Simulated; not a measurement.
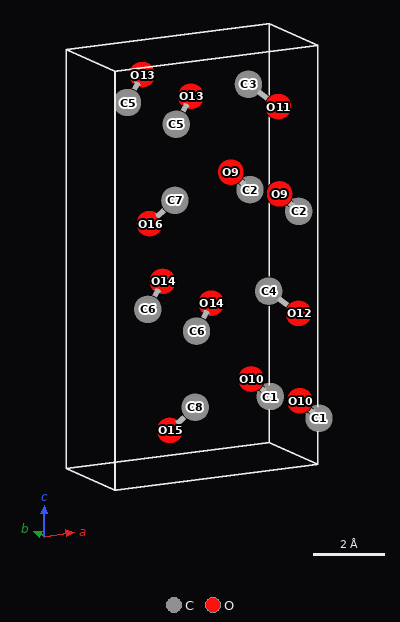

The structure as given in the input (ball-and-stick view of the cell of the calculation, seen slightly off an axis; atoms are numbered from 1 in the order of the input).

## CO: a failed or faulty run and its cure

System: CO (16 atoms in the cell, total charge −6).
Method of run 1: DFT, PBEsol, plane waves, PAW, no spin polarisation.

The structure derives from an entry of the Crystallography Open Database. Some settings of this run were made unusual or wrong on purpose. Text and figures count atoms from 1; the logs count them from 0 in places.

## Input, run 1
```yaml
crystal:
  lattice:
    - [0.0, -5.9526445718, 0.0]
    - [0.0, 0.0, -5.9526445718]
    - [11.9052891436, -1.1905289144, 0.0]
  atoms:
    - { symbol: C, position: [0.0138864497, 0.0353513179, 0.107324341] }
    - { symbol: C, position: [-0.0861135503, 0.0353513179, 0.607324341] }
    - { symbol: C, position: [0.7861135503, 0.5353513179, 0.892675659] }
    - { symbol: C, position: [0.8861135503, 0.5353513179, 0.392675659] }
    - { symbol: C, position: [0.2931838139, 0.9646486821, 0.857324341] }
    - { symbol: C, position: [0.3931838139, 0.9646486821, 0.357324341] }
    - { symbol: C, position: [0.4068161861, 0.4646486821, 0.642675659] }
    - { symbol: C, position: [0.5068161861, 0.4646486821, 0.142675659] }
    - { symbol: O, position: [0.7930370485, 0.9254882259, 0.662255887] }
    - { symbol: O, position: [0.8930370485, 0.9254882259, 0.162255887] }
    - { symbol: O, position: [-0.0930370485, 0.4254882259, 0.837744113] }
    - { symbol: O, position: [0.0069629515, 0.4254882259, 0.337744113] }
    - { symbol: O, position: [0.3920605967, 0.0745117741, 0.912255887] }
    - { symbol: O, position: [0.4920605967, 0.0745117741, 0.412255887] }
    - { symbol: O, position: [0.4079394033, 0.5745117741, 0.087744113] }
    - { symbol: O, position: [0.3079394033, 0.5745117741, 0.587744113] }
basis:
  ecutwfc: 420
kpoints:
  mp_grid: { grid: [4, 4, 2] }
hamiltonian:
  xc: pbesol
scf:
  occupations: { method: gaussian, width: 0.05 }
  max_iter: 100
output:
  forces: true
  eigenvalues: true
  stress: true
total_charge: -6
```

Command:
```bash
dft run input.yaml --threads 2 --pin off --max-ram 5120MiB --backend cpu --events-out ev --progress --plain --runs-dir out
```

Hardware: 2 threads of Arm Neoverse V2, 24 GiB of memory available, shared host.

## Output, shortened to warnings, some set-up lines, iterations and results (run 1)
```
Basis set: ecut = 420 eV, 8199 PW (Γ), exchange–correlation on 80×80×160 points (8 copies of the dense FFT grid, shifted against one another)
Symmetry: 2 space group operations
k-points: 18 of 32 (time reversal used)
Initial density: superposition of atomic densities (neutral atoms scaled as one to the charged cell's electrons: chi_scale 0, normalization atom), corrected by the library's trained network
[...]
SCF iter   1: F=—  HF=-6458.981123 eV  |F-HF|=—  |Δ(HF+E_count)|=         —  Δρ=1.48e-1  dr2=9.61e1  ethr=1.77e-3  ⟨swp⟩=8.8  Hψ=5235  notcnv=0
SCF iter   2: F=—  HF=-6437.896349 eV  |F-HF|=—  |Δ(HF+E_count)|=    2.11e1  Δρ=5.97e-2  dr2=1.68e1  ethr=1.77e-3  ⟨swp⟩=4.0  Hψ=3168  notcnv=0  defer=146
SCF iter   3: F=—  HF=-6436.566089 eV  |F-HF|=—  |Δ(HF+E_count)|=    1.33e0  Δρ=4.03e-2  dr2=8.24e0  ethr=1.77e-3  ⟨swp⟩=2.3  Hψ=2114  notcnv=0  defer=150
SCF iter   4: F=—  HF=-6435.254031 eV  |F-HF|=—  |Δ(HF+E_count)|=    1.31e0  Δρ=8.35e-3  dr2=4.88e-1  ethr=1.77e-3  ⟨swp⟩=3.1  Hψ=1985  notcnv=0  defer=150
SCF iter   5: F=—  HF=-6435.211904 eV  |F-HF|=—  |Δ(HF+E_count)|=   4.21e-2  Δρ=3.31e-3  dr2=6.74e-2  ethr=5.67e-4  ⟨swp⟩=2.9  Hψ=1901  notcnv=0  defer=150
SCF iter   6: F=—  HF=-6435.207538 eV  |F-HF|=—  |Δ(HF+E_count)|=   4.37e-3  Δρ=1.47e-3  dr2=1.61e-2  ethr=7.83e-5  ⟨swp⟩=2.1  Hψ=1755  notcnv=0  defer=150
SCF iter   7: F=—  HF=-6435.206281 eV  |F-HF|=—  |Δ(HF+E_count)|=   1.26e-3  Δρ=7.58e-4  dr2=3.86e-3  ethr=1.87e-5  ⟨swp⟩=2.6  Hψ=1559  notcnv=0  defer=150
SCF iter   8: F=—  HF=-6435.205823 eV  |F-HF|=—  |Δ(HF+E_count)|=   4.58e-4  Δρ=3.89e-4  dr2=9.54e-4  ethr=4.48e-6  ⟨swp⟩=2.3  Hψ=1556  notcnv=0  defer=150
SCF iter   9: F=—  HF=-6435.205706 eV  |F-HF|=—  |Δ(HF+E_count)|=   1.17e-4  Δρ=1.68e-4  dr2=1.71e-4  ethr=1.11e-6  ⟨swp⟩=2.2  Hψ=1566  notcnv=0  defer=150
SCF iter  10: F=—  HF=-6435.205688 eV  |F-HF|=—  |Δ(HF+E_count)|=   1.73e-5  Δρ=4.49e-5  dr2=1.06e-5  ethr=1.99e-7  ⟨swp⟩=2.2  Hψ=1479  notcnv=0  defer=150
SCF iter  11: F=—  HF=-6435.205128 eV  |F-HF|=—  |Δ(HF+E_count)|=   5.60e-4  Δρ=1.89e-5  dr2=1.64e-6  ethr=1.23e-8  ⟨swp⟩=2.1  Hψ=1676  notcnv=0  defer=150
SCF iter  12: F=—  HF=-6435.205128 eV  |F-HF|=—  |Δ(HF+E_count)|=   6.46e-8  Δρ=6.56e-6  dr2=2.94e-7  ethr=1.90e-9  ⟨swp⟩=2.0  Hψ=1532  notcnv=0  defer=150
SCF iter  13: F=-6435.205128 eV  HF=-6435.205128 eV  |F-HF|=5.56e-8  |Δ(HF+E_count)|=   1.17e-8  Δρ=3.30e-6  dr2=8.48e-8  ethr=1.16e-10  ⟨swp⟩=13.6  Hψ=5300  notcnv=0
SCF 1 converged in 13 iterations: F = -6435.205128 eV  dr2 = 8.48e-8
SCF converged after 13 iterations
Free energy (F): -6435.205128 eV
Harris-Foulkes:  -6435.205128 eV  (|F-HF|=5.56e-8)
Internal energy: -6435.177313 eV  (E = F + TS)
E sigma→0 (E₀):  -6435.191221 eV
Entropy (-TS):   -0.027815 eV (-1.738 meV/atom)
Fermi energy:    1.532053 eV
--- Per-component energies (eV) ---
  E_band       = -856.359100
  E_kinetic    = 2099.902349
  E_local      = -6736.456338  (includes V_loc(G=0)·N_el)
  E_nonlocal   = 633.345607
  E_hartree    = 2356.844603
  E_xc         = -966.772274
  E_vxc        = -1222.927935  (∫ρ·V_xc dr)
  E_paw        = -1985.461602  (= ΣΔE_a)
  E_vpaw       = -343.929886  (= ΣTr[D̂ρ^β])
  E_aug_tail   = 0.020170  (compensation charges beyond the density's cutoff)
  E_ewald      = -1837.050936
  E_core_change = 0.451107  (= ΣΔE_core)
  E_smearing   = -0.027815  (= −TS)
  E_closure    = 0.000000  (closes the sum)
  E_deformation_potential = -25.188212  (in the stress; not in F)
  Σ components = -6435.205128   (vs F -6435.205128, Δ=0.00e0)
--- Forces (eV/Å), atoms counted from 1 ---
  atom   1  C     -3.07815734    -2.75056060    -2.86756429
  atom   2  C     -3.09428476    -3.10766200    -3.09575070
  atom   3  C      3.07815734     2.75056060    -2.86756429
  atom   4  C      3.09428476     3.10766200    -3.09575070
  atom   5  C     -2.82832645     3.11126363     2.99540838
  atom   6  C     -3.07411508     3.06368950     3.08189845
  atom   7  C      3.07411508    -3.06368950     3.08189845
  atom   8  C      2.82832645    -3.11126363     2.99540838
  atom   9  O      2.98217523     2.98307491     2.97622887
  atom  10  O      3.13036847     2.85417508     2.86235994
  atom  11  O     -3.13036847    -2.85417508     2.86235994
  atom  12  O     -2.98217523    -2.98307491     2.97622887
  atom  13  O      2.73670024    -3.18567610    -2.98909168
  atom  14  O      2.97480327    -2.95817675    -2.96339495
  atom  15  O     -2.73670024     3.18567610    -2.98909168
  atom  16  O     -2.97480327     2.95817675    -2.96339495
  max |Σ_I F_I| component: 1.88e-4 eV/Å
--- Stress (GPa, compression-positive) ---
        3.319888       0.321881       0.000000
        0.321881       3.327468       0.000000
        0.000000       0.000000       3.167898
  P = ⅓ Tr σ = 3.2718 GPa (32.718 kbar)
```

**What went wrong, and how is the input to be mended?**

The input was spoiled on purpose: a charge that the system can't hold (`total_charge`). So large a charge makes the cell unphysical, and its energy depends on the uniform background. The program still converged; that alone doesn't make its numbers results for the intended system.

A run of the same system that converges differs from this input as follows (lines with − go, lines with + come):
```diff
-  max_iter: 100
-total_charge: -6
```

## Output, shortened to warnings, some set-up lines, iterations and results (run 2)
```
Basis set: ecut = 420 eV, 8199 PW (Γ), exchange–correlation on 80×80×160 points (8 copies of the dense FFT grid, shifted against one another)
Symmetry: 2 space group operations
k-points: 18 of 32 (time reversal used)
Initial density: superposition of atomic densities (neutral atoms: chi_scale 0, normalization atom), corrected by the library's trained network
[...]
SCF iter   1: F=—  HF=-6443.614299 eV  |F-HF|=—  |Δ(HF+E_count)|=         —  Δρ=1.28e-2  dr2=5.25e-1  ethr=1.77e-3  ⟨swp⟩=8.3  Hψ=4418  notcnv=0
SCF iter   2: F=—  HF=-6443.541858 eV  |F-HF|=—  |Δ(HF+E_count)|=   7.24e-2  Δρ=6.15e-3  dr2=1.27e-1  ethr=6.56e-4  ⟨swp⟩=2.0  Hψ=1977  notcnv=0  defer=201
SCF iter   3: F=—  HF=-6443.521879 eV  |F-HF|=—  |Δ(HF+E_count)|=   2.00e-2  Δρ=2.09e-3  dr2=1.20e-2  ethr=1.59e-4  ⟨swp⟩=3.0  Hψ=1614  notcnv=0  defer=75
SCF iter   4: F=—  HF=-6443.526462 eV  |F-HF|=—  |Δ(HF+E_count)|=   4.58e-3  Δρ=3.11e-4  dr2=3.98e-4  ethr=1.49e-5  ⟨swp⟩=3.0  Hψ=1383  notcnv=0  defer=75
SCF iter   5: F=—  HF=-6443.526901 eV  |F-HF|=—  |Δ(HF+E_count)|=   4.39e-4  Δρ=1.27e-4  dr2=7.62e-5  ethr=4.98e-7  ⟨swp⟩=2.0  Hψ=1419  notcnv=0  defer=75
SCF iter   6: F=—  HF=-6443.526389 eV  |F-HF|=—  |Δ(HF+E_count)|=   5.12e-4  Δρ=1.22e-4  dr2=5.65e-5  ethr=9.53e-8  ⟨swp⟩=2.0  Hψ=1587  notcnv=0  defer=75
SCF iter   7: F=—  HF=-6443.526385 eV  |F-HF|=—  |Δ(HF+E_count)|=   4.14e-6  Δρ=1.89e-5  dr2=2.21e-6  ethr=7.06e-8  ⟨swp⟩=2.0  Hψ=1395  notcnv=0  defer=75
SCF iter   8: F=—  HF=-6443.526387 eV  |F-HF|=—  |Δ(HF+E_count)|=   2.29e-6  Δρ=5.02e-6  dr2=2.04e-7  ethr=2.76e-9  ⟨swp⟩=2.0  Hψ=1244  notcnv=0  defer=75
SCF iter   9: F=—  HF=-6443.526387 eV  |F-HF|=—  |Δ(HF+E_count)|=   1.06e-7  Δρ=8.21e-6  dr2=2.63e-7  ethr=1.25e-10  ⟨swp⟩=10.7  Hψ=4120  notcnv=0
SCF iter  10: F=-6443.526387 eV  HF=-6443.526387 eV  |F-HF|=1.87e-9  |Δ(HF+E_count)|=   4.91e-8  Δρ=1.24e-6  dr2=6.28e-9  ethr=1.25e-10  ⟨swp⟩=3.0  Hψ=3564  notcnv=0
SCF 1 converged in 10 iterations: F = -6443.526387 eV  dr2 = 6.28e-9
SCF converged after 10 iterations
Free energy (F): -6443.526387 eV
Harris-Foulkes:  -6443.526387 eV  (|F-HF|=1.87e-9)
Internal energy: -6443.526387 eV  (E = F + TS)
E sigma→0 (E₀):  -6443.526387 eV
Fermi energy:    -1.817030 eV
--- Per-component energies (eV) ---
  E_band       = -907.533850
  E_kinetic    = 2021.787874
  E_local      = -6653.302874  (includes V_loc(G=0)·N_el)
  E_nonlocal   = 626.317096
  E_hartree    = 2298.520780
  E_xc         = -923.275615
  E_vxc        = -1165.449528  (∫ρ·V_xc dr)
  E_paw        = -1976.993386  (= ΣΔE_a)
  E_vpaw       = -333.946824  (= ΣTr[D̂ρ^β])
  E_aug_tail   = 0.019566  (compensation charges beyond the density's cutoff)
  E_ewald      = -1837.050936
  E_core_change = 0.451107  (= ΣΔE_core)
  E_smearing   = -0.000000  (= −TS)
  E_closure    = 0.000000  (closes the sum)
  Σ components = -6443.526387   (vs F -6443.526387, Δ=0.00e0)
--- Forces (eV/Å), atoms counted from 1 ---
  atom   1  C      0.10643837     0.08881742    -0.03148072
  atom   2  C      0.00028163     0.00102742     0.00056147
  atom   3  C     -0.10643837    -0.08881742    -0.03148072
  atom   4  C     -0.00028163    -0.00102742     0.00056147
  atom   5  C      0.02224106    -0.05879214    -0.03971194
  atom   6  C      0.00095596     0.00077035    -0.00107393
  atom   7  C     -0.00095596    -0.00077035    -0.00107393
  atom   8  C     -0.02224106     0.05879214    -0.03971194
  atom   9  O     -0.00073150    -0.00144062    -0.00053514
  atom  10  O      0.00936586     0.00576668     0.03201249
  atom  11  O     -0.00936586    -0.00576668     0.03201249
  atom  12  O      0.00073150     0.00144062    -0.00053514
  atom  13  O     -0.13482225    -0.03942163     0.03933374
  atom  14  O     -0.00095110    -0.00005922     0.00089409
  atom  15  O      0.13482225     0.03942163     0.03933374
  atom  16  O      0.00095110     0.00005922     0.00089409
  max |Σ_I F_I| component: 1.29e-7 eV/Å
--- Stress (GPa, compression-positive) ---
        0.236178       0.204994      -0.000000
        0.204994       0.143113       0.000000
       -0.000000       0.000000       0.035642
  P = ⅓ Tr σ = 0.1383 GPa (1.383 kbar)
```

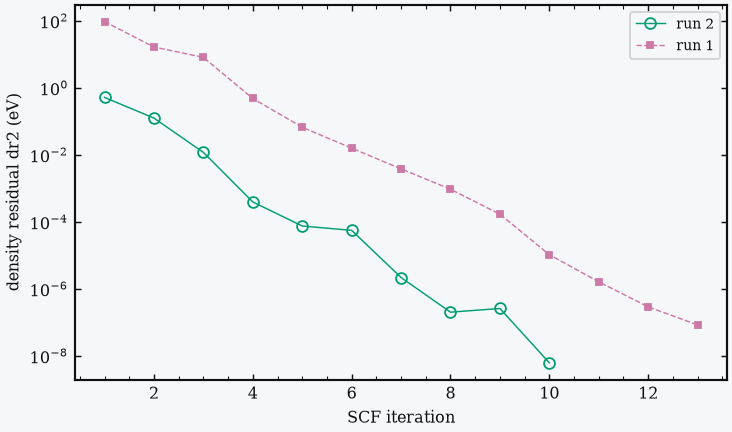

Convergence of the two runs: density residual dr2 against the SCF iteration. Run 2 takes 10 iterations in all, and run 1 takes 13.

## The two runs side by side

| quantity | run 1 | run 2 |
| --- | --- | --- |
| outcome | converged | converged |
| free energy per atom (eV) | −402.2003 | −402.7204 |
| energy per atom, smearing taken to zero (eV) | −402.1995 | −402.7204 |
| gap on the mesh (eV) | 0.00 | 6.02 |
| pressure (GPa) | 3.27 | 0.14 |
| largest force (eV/Å) | 5.368 | 0.146 |
| SCF iterations | 13 | 10 |
| irreducible k-points | 18 | 18 |
| plane waves at Γ | 8199 | 8199 |
| wall time (shared host) | 19 s | 14 s |

The total energies belong to different systems, so their difference says nothing on which is more stable or more accurate. A gap of 6.02 eV opens on the mesh, where run 1 has none. The pressure goes from 3.27 to 0.14 GPa. The largest force goes from 5.368 to 0.146 eV/Å. A charged cell is computed with a uniform neutralising background, so its energy and pressure depend on the cell and aren't those of a real crystal. The SCF takes 10 iterations against 13.
